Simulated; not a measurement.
Band edges of AlGaN2 (space group P-4m2, No. 115).

Input file:

```yaml
crystal:
  lattice:
    - [3.14087705, 0.0, 0.0]
    - [0.0, 3.14087705, 0.0]
    - [0.0, 0.0, 4.42383794]
  atoms:
    - { symbol: Al, position: [0.5, 0.5, 0.5] }
    - { symbol: Ga, position: [0.0, 0.0, 0.0] }
    - { symbol: "N", position: [0.5, 0.0, 0.73826481] }
    - { symbol: "N", position: [0.0, 0.5, 0.26173519] }
basis:
  ecutwfc: 420
kpoints:
  mp_grid: { grid: [12, 12, 10] }
hamiltonian:
  xc: pbe
scf:
  occupations: { method: gaussian, width: 0.05 }
output:
  forces: true
  eigenvalues: true
  eigenstates:
    nscf_kmesh: { grid: [26, 26, 20] }
    top_band: c6
    de_dk: true
    localisation: true
  stress: true
checkpoint:
  write: ck
  compress: false
  write_wavefunctions: false
  write_every: 100000
```

Launched as:

```sh
dft run input.yaml --threads 1 --pin off --max-ram 3072MiB --backend cpu --events-out ev --progress --plain --runs-dir out
```

The calculation used DFT PBE, scalar-relativistic, plane waves, PAW; levels and slopes on a dense k mesh at the converged density. No spin polarisation. Mesh 26×26×20, interpolated with the band slopes. Cell and positions as given, without relaxation (residual pressure 5 GPa). The cell comes from a database of computed structures, not from a measurement.

Masses come from a second pass at points close to the extrema; at the energies drawn a band may no longer be parabolic.

The gap is direct, 2.83 eV at this level of theory, which underestimates gaps and can reorder valleys that lie close.

Valence band: one maximum at Γ, two bands meeting there, with masses of 0.20 and 9.21 mₑ along x, 0.20 and 9.21 mₑ along y and 1.14 mₑ along z; two equivalent maxima at R, 0.55 eV below the edge, principal masses 1.28, 3.14 and 6.27 mₑ. Band 13 forms the valence edge; band 12 meets it there.
Conduction band: one minimum at Γ, principal masses 0.23, 0.23 and 0.31 mₑ; one minimum at M, 0.50 eV above the edge, two bands meeting there. Band 14 forms the conduction edge.

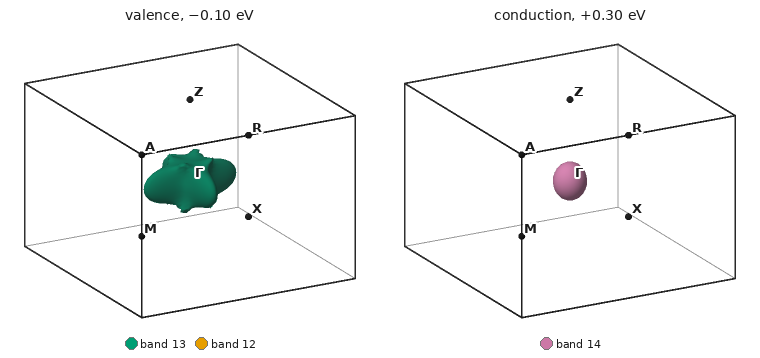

Constant-energy surfaces near the two band edges, measured from each edge.

Where one band's surface lies inside another's, the outer one hides all or part of it.

Spin-orbit coupling, left out here, can split bands that meet at an edge and change their masses.

The run behind this (4 atoms in its input) took 81 s of wall time on one thread of Arm Neoverse V2, with a peak memory of 0.67 GiB. The host was shared, and the program was a development build.
